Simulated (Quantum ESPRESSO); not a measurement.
## TaW: 7 runs along one coordinate

System: TaW (Cmmm, 2 atoms in the cell).
Method: Kohn-Sham DFT of a periodic cell, r2SCAN, SG15 PBE 1.2, no spin polarisation (Quantum ESPRESSO 7.5).

The 7 runs differ only in the geometry, by an even scaling of the cell at fixed fractional positions. The structure derives from a Materials Project entry.

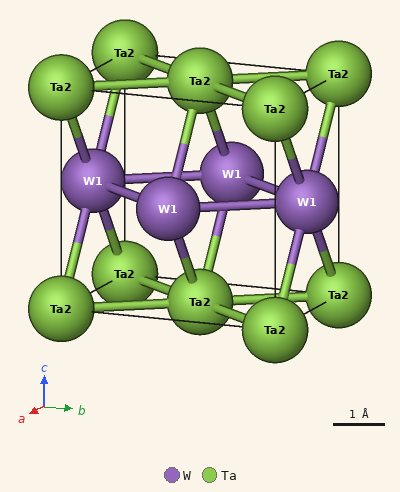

Figure 1. The structure of run 4 (ball-and-stick view of the cell 2 times as large as that of the calculation, set on its symmetry axes, seen slightly off an axis; atoms are numbered from 1 in the order of the input). An atom can appear more than once, as a periodic image.

**Input of run 4**
```
&CONTROL
  calculation = 'scf'
  prefix = 'pwscf'
  outdir = './tmp'
  pseudo_dir = './pseudo'
  tprnfor = .true.
  tstress = .true.
  disk_io = 'nowf'
/
&SYSTEM
  ibrav = 0
  nat = 2
  ntyp = 2
  ecutwfc = 75
  nbnd = 37
  input_dft = 'r2scan'
  occupations = 'smearing'
  smearing = 'fd'
  degauss = 0.00367493
  nosym = .true.
  nr1 = 32
  nr2 = 32
  nr3 = 60
/
&ELECTRONS
  conv_thr = 1d-08
  electron_maxstep = 120
  mixing_beta = 0.5
/
ATOMIC_SPECIES
W    183.8400 W_ONCV_PBE-1.2.upf
Ta   180.9479 Ta_ONCV_PBE-1.2.upf
CELL_PARAMETERS angstrom
   1.6141287900   -2.3070255000    0.0000000000
   1.6141287900    2.3070255000    0.0000000000
   0.0000000000    0.0000000000    4.5213984100
ATOMIC_POSITIONS crystal
W      0.5000000000    0.5000000000    0.5000000000
Ta     0.0000000000    0.0000000000    0.0000000000
K_POINTS automatic
4 4 2 0 0 0
```

Command:
```bash
OMP_NUM_THREADS=1 mpirun -n 2 pw.x -nk 2 -in pw.in > pw.out
```

Run 6 differs from it as follows:
```diff
-   1.6141287900   -2.3070255000    0.0000000000
-   1.6141287900    2.3070255000    0.0000000000
-   0.0000000000    0.0000000000    4.5213984100
+   1.6353697626   -2.3373845802    0.0000000000
+   1.6353697626    2.3373845802    0.0000000000
+   0.0000000000    0.0000000000    4.5808973175
```

**Results, with one run withheld**

```csv
run,volume per atom (Å³),"free energy per atom, from the lowest run given (meV)",pressure (GPa)
1,15.827,0.00,1.96
2,16.163,2.11,−3.93
3,16.500,15.92,−9.20
4,16.837,40.21,−13.91
5,17.174,73.90,−18.13
6,17.510,?,?
7,17.847,165.53,−25.27
```

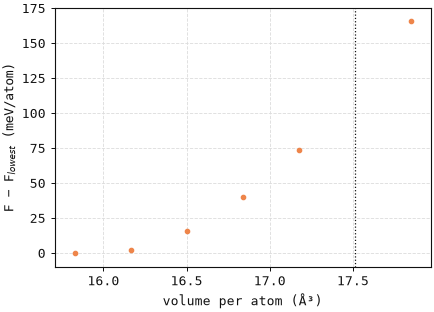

Figure 2. Free energy per atom of the runs given; the dotted line marks run 6.

Fit the runs given and predict run 6.

A cubic polynomial in V^(−2/3) (the Birch–Murnaghan form), fitted to the 6 runs given, misses them by under 0.01 meV per atom. With x = V^(−2/3) − 0.15304 Å⁻², it reads F = 29.361 − 12312 x + 1.2579e+06 x² + 8.3899e+05 x³ (meV per atom). At run 6 it gives 115.88 meV per atom, and the run itself gives 115.96. The slope of the fit gives a pressure −dF/dV of −21.87 GPa there, and the run prints −21.90 GPa. The fit has its minimum at 15.936 Å³ per atom, where V d²F/dV² gives 283 GPa. Cell shape and fractional positions are held, so this is the stiffness under even scaling; the relaxed bulk modulus wasn't computed.

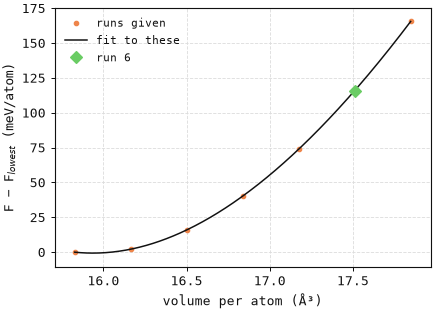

Figure 3. The fit and the withheld run.

**Some lines of the output (run 6)**
```
[...]
     total energy              =   -1038.21432916 Ry
     total energy              =   -1038.21458898 Ry
     total energy              =   -1038.21450794 Ry
     total energy              =   -1038.21459587 Ry
     total energy              =   -1038.21459717 Ry
     total energy              =   -1038.21459614 Ry
     total energy              =   -1038.21459694 Ry
     total energy              =   -1038.21459709 Ry
     total energy              =   -1038.21459712 Ry
     the Fermi energy is    30.7706 ev
!    total energy              =   -1038.21459712 Ry
     The total energy is F=E-TS. E is the sum of the following terms:
     Computing stress (Cartesian axis) and pressure
          total   stress  (Ry/bohr**3)                   (kbar)     P=     -219.00
```

Notes: Further notes kept with the run: potentials made for another functional. Notes on the run: SCF correction compared to forces is large. Points of doubt noted for this run: coarse mesh; potentials made for another functional. Spin–orbit coupling is left out, which matters for Ta and W. The k-point mesh may be coarse for a cell of this size, so the results may not be converged.

Time and hardware: 7 timed runs behind this (r2SCAN single point; inputs of 2 atoms) took 55 to 59 s of wall time each (median 56 s), on 2 MPI ranks of Arm Neoverse V2. The hosts were shared with other jobs, which can slow a run.
